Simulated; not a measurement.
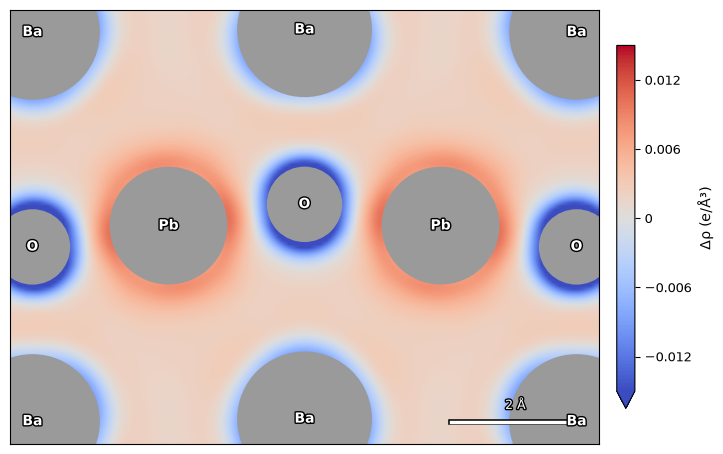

BaPbO3: difference of two self-consistent densities at the same geometry, ρ(LDA) − ρ(PBE), on the (100) plane of the conventional cell. Grey discs cover the cores, where the PAW densities can't be compared. Cores are masked to 1.0 Å (Ba), 0.9 Å (Pb) and 0.6 Å (O).

Space group Imma. Spin-orbit coupling, left out here, splits and shifts the levels of such heavy elements, by tenths of an eV up to several eV.

Both runs: unnamed code, scalar-relativistic, plane waves and PAW, same cutoff, k-points and PAW files (made with PBE).

> How does the change of level move the electrons?

Against PBE, and outside the masked cores, the largest gain lies at the edge of the masked core of Pb, and the largest loss lies at the edge of the masked core of O. Bader charges are Ba +1.55, Pb +2.04 and O −1.20 e with PBE and Ba +1.53, Pb +1.98 and O −1.17 e with LDA. At this volume the pressure is 7 GPa with PBE and −2 GPa with LDA.

Cost: of two timed runs behind this (inputs of 10 atoms), the shorter needed 2.2 min of wall time and the longer 2.3 min, on 2 threads of Intel Xeon at 2.5 GHz (Skylake/Cascade Lake). The hosts were shared, so the times are rough. The program was a development build.
